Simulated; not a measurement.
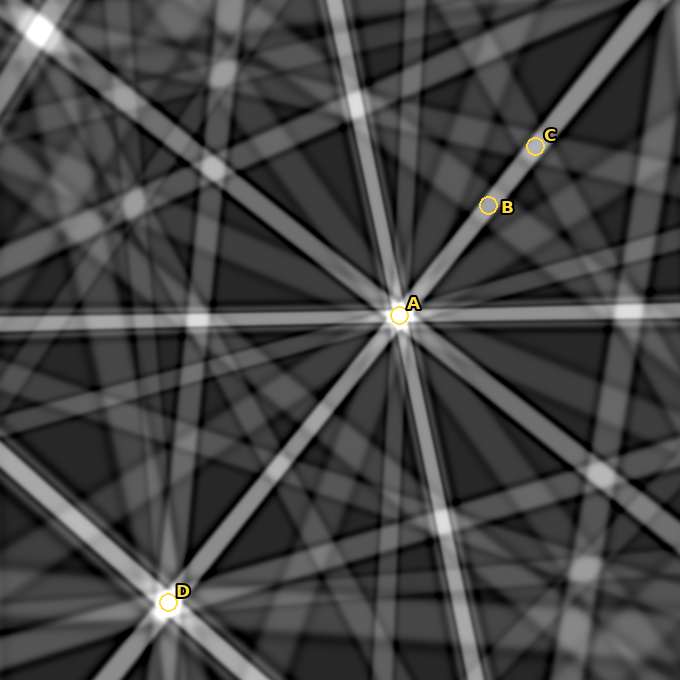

Simulated Kikuchi (electron backscatter) pattern at 30 kV: kinematic bands of width 2θ(Bragg) in gnomonic projection, seen from the camera side; the frame spans ±37° from its centre. Crystal: Sr2PdO3, space group Immm (No. 71), a = 3.534 Å, b = 3.982 Å, c = 12.841 Å. Structure: the input geometry of an electronic-structure calculation (not necessarily at equilibrium).

Pole A is [010] and pole B is [-130].

Index the poles C and D.

C is [-120], 23.9° from A and 7.4° from B. D is [110], 41.6° from A and 58.1° from B.

Which band joins A and B, and how wide is it?

It comes from the planes common to both zones. The strongest order is 0 0 6 with d = 2.140 Å, so the band is 2θ = 1.9° wide (λ = 0.0698 Å). Other orders of the same planes (0 0 8) lie on the same centre line with other widths.

Time and hardware: the calculation behind this (6 atoms in its input) took 23 s of wall time on 2 threads (processor not recorded). The program was a development build.
